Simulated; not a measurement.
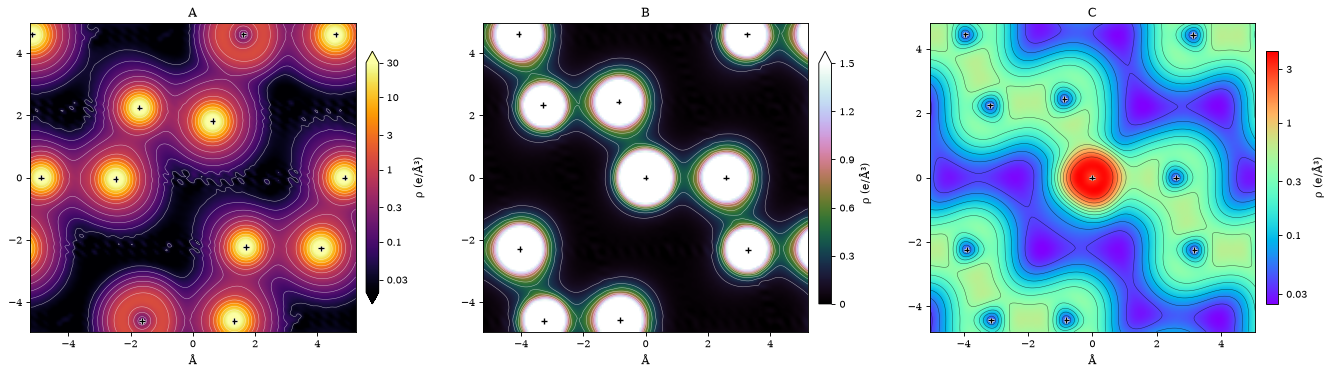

The valence pseudo-density of 3 systems, each on a plane through atoms (crosses mark nuclei in the plane).

Level of theory: DFT PBEsol, scalar-relativistic, plane waves, PAW.

System 1: Zn$_{15}$CdSe$_{16}$ (cell with a defect), the (001) plane of the calculation cell. 

```
Cd Zn Se
1.0
     5.63325   -5.63325    5.63325
    -5.63325    5.63325    5.63325
    -5.63325   -5.63325   -5.63325
Cd Zn Se
1 15 16
Direct
  0.25000 0.75000 0.00000
  0.50238 0.75000 0.74761
  0.75000 0.75000 0.50000
  0.99761 0.00238 0.00000
  0.25000 0.00238 0.74761
  0.99761 0.75000 0.25238
  0.75000 0.25000 0.00000
  0.50239 0.00239 0.50477
  0.75477 0.00239 0.25239
  0.99762 0.24523 0.74762
  0.50238 0.49761 0.00000
  0.25000 0.25000 0.50000
  0.74523 0.49762 0.74762
  0.50239 0.25477 0.25239
  0.99762 0.49762 0.49523
  0.25000 0.49761 0.25238
  0.25000 0.01520 0.00000
  0.50055 0.00055 0.75228
  0.74827 0.99772 0.49827
  0.99945 0.25173 0.00000
  0.25000 0.25173 0.74945
  0.00228 0.00055 0.25055
  0.75173 0.49945 0.00000
  0.49772 0.24827 0.49827
  0.74827 0.24827 0.24772
  0.98480 0.48480 0.73480
  0.51520 0.75000 0.00000
  0.25000 0.49945 0.50173
  0.75173 0.75000 0.74945
  0.50055 0.50228 0.25055
  0.99945 0.75000 0.50173
  0.25000 0.75000 0.26520
```

System 2: BaZn$_{15}$Se$_{16}$ (cell with a defect), the (11̄0) plane of the calculation cell. 

```cif
data_structure
_symmetry_space_group_name_H-M 'P 1'
_symmetry_Int_Tables_number 1
_cell_length_a 9.7571
_cell_length_b 9.7571
_cell_length_c 9.7571
_cell_angle_alpha 109.471
_cell_angle_beta 109.471
_cell_angle_gamma 109.471
_cell_volume 715.05
loop_
_atom_site_label
_atom_site_type_symbol
_atom_site_fract_x
_atom_site_fract_y
_atom_site_fract_z
_atom_site_occupancy
Ba1 Ba 0.25000 0.75000 0.00000 1
Zn1 Zn 0.50601 0.75000 0.74304 1
Zn2 Zn 0.75000 0.75000 0.50000 1
Zn3 Zn 0.99304 0.00601 0.00000 1
Zn4 Zn 0.25000 0.00601 0.74304 1
Zn5 Zn 0.99304 0.75000 0.25601 1
Zn6 Zn 0.75000 0.25000 0.00000 1
Zn7 Zn 0.50696 0.00696 0.51297 1
Zn8 Zn 0.76297 0.00696 0.25696 1
Zn9 Zn 0.99399 0.23703 0.74399 1
Zn10 Zn 0.50601 0.49304 0.00000 1
Zn11 Zn 0.25000 0.25000 0.50000 1
Zn12 Zn 0.73703 0.49399 0.74399 1
Zn13 Zn 0.50696 0.26297 0.25696 1
Zn14 Zn 0.99399 0.49399 0.48703 1
Zn15 Zn 0.25000 0.49304 0.25601 1
Se1 Se 0.25000 0.05359 0.00000 1
Se2 Se 0.50224 0.00224 0.75779 1
Se3 Se 0.74445 0.99221 0.49445 1
Se4 Se 0.99776 0.25555 0.00000 1
Se5 Se 0.25000 0.25555 0.74776 1
Se6 Se 0.00779 0.00224 0.25224 1
Se7 Se 0.75555 0.49776 0.00000 1
Se8 Se 0.49221 0.24445 0.49445 1
Se9 Se 0.74445 0.24445 0.24221 1
Se10 Se 0.94641 0.44641 0.69641 1
Se11 Se 0.55359 0.75000 0.00000 1
Se12 Se 0.25000 0.49776 0.50555 1
Se13 Se 0.75555 0.75000 0.74776 1
Se14 Se 0.50224 0.50779 0.25224 1
Se15 Se 0.99776 0.75000 0.50555 1
Se16 Se 0.25000 0.75000 0.30359 1
```

System 3: ZrSi$_{31}$ (cell with a defect), the (100) plane of the calculation cell. 

> Which map belongs to which system?

Panel A is system 2, BaZn$_{15}$Se$_{16}$: the plane holds Ba, Zn and Se. Zn–Se (2.39 Å): the density is about 0.48 e/Å³ at the midpoint. Panel B is system 1, Zn$_{15}$CdSe$_{16}$: the plane holds Cd, Zn and Se. Zn–Se (2.42 Å): ρ at the midpoint is about 0.47 e/Å³. Panel C is system 3, ZrSi$_{31}$: the plane holds Zr and Si. Si–Si (2.33 Å): ρ is about 0.56 e/Å³ halfway.

Cost: 3 timed runs behind this (PBEsol relaxation; inputs of 32 atoms) needed 15 to 97 s of wall time each, on 8 threads of Arm Neoverse V1. Launch command: `dft run input.yaml --threads 8 --pin off --max-ram 16384MiB --backend cpu --events-out ev --progress --plain --runs-dir out`. The hosts were shared, so the times are rough. The program was a development build.
